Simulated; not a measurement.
System: RhPb.

The calculation's input:

```
crystal:
  lattice:
    - [5.6472261079, 0.0, 0.0]
    - [-2.8236130539, 4.8906412703, 0.0]
    - [0.0, 0.0, 4.4142110912]
  atoms:
    - { symbol: Rh, position: [0.5, 0.0, 0.0] }
    - { symbol: Rh, position: [0.5, 0.5, 0.0] }
    - { symbol: Rh, position: [0.0, 0.5, 0.0] }
    - { symbol: Pb, position: [0.3333333333, 0.6666666667, 0.5] }
    - { symbol: Pb, position: [0.6666666667, 0.3333333333, 0.5] }
    - { symbol: Pb, position: [0.0, 0.0, 0.0] }
basis:
  ecutwfc: 500
kpoints:
  mp_grid: { grid: [6, 6, 8] }
hamiltonian:
  xc: r2scan
scf:
  occupations: { method: gaussian, width: 0.1 }
output:
  forces: true
  stress: true
  eigenvalues: true
  write_density: true
  write_potential: true
  elf: true
  volumetric_format: npy
relax:
  adjacent_minimum: "off"
  f_tol: 0.01
  max_steps: 30
  cell: { stress_tol: 0.1, fix: [volume] }
```

Command:

```sh
dft run input.yaml --threads 2 --pin off --max-ram 5120MiB --backend cpu --events-out ev --progress --plain --runs-dir out
```

Below, planes, directions and counts refer to the conventional cell (a = 5.65 Å, b = 5.65 Å, c = 4.41 Å, α = 90.00°, β = 90.00°, γ = 120.00°).

Space group P6/mmm; changed on purpose from its base cell (volume × 0.97, shape and atoms relaxed); computed pressure about 4 GPa in this cell; computed without spin polarisation.

All numbers below come from an electronic-structure code, DFT r2SCAN, scalar-relativistic, plane waves, PAW.

What will maps of the valence pseudo-density and electron localisation function show?

Answer. Rh–Pb (2.82 Å): the density is about 0.32 e/Å³ at the midpoint; the ELF is about 0.30 at the midpoint: no localised pair shows between them.

Does the calculation give a band gap?

Answer. It has no gap at the Fermi level at this level of theory.

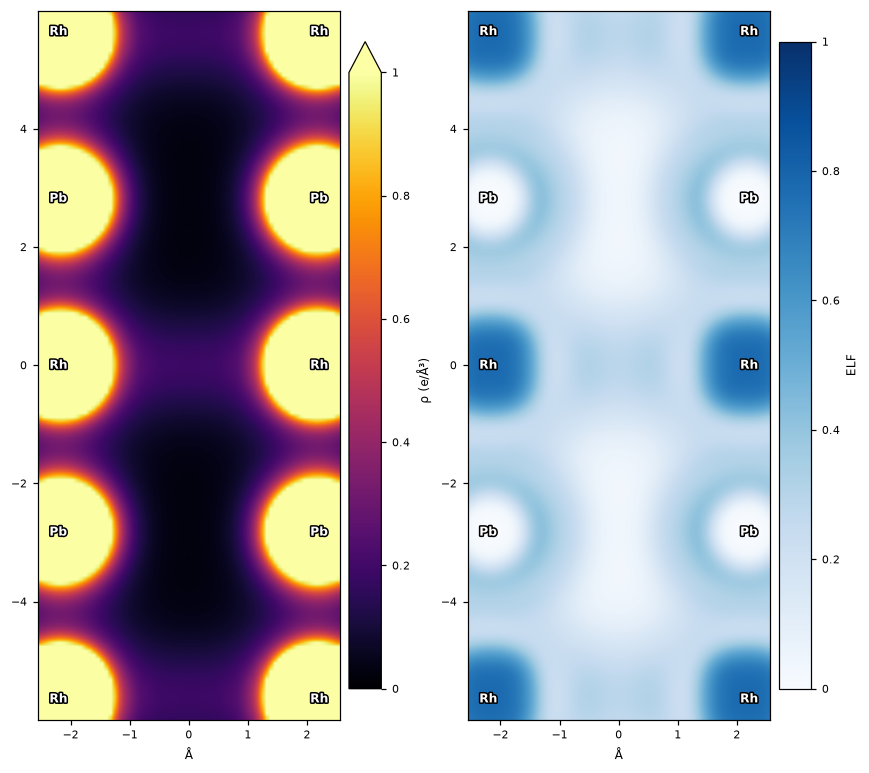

Computed valence pseudo-density and electron localisation function on the (11̄0) plane of the conventional cell, in this order. 

The density is the valence pseudo-density of a PAW calculation; it isn't the true density close to the nuclei.
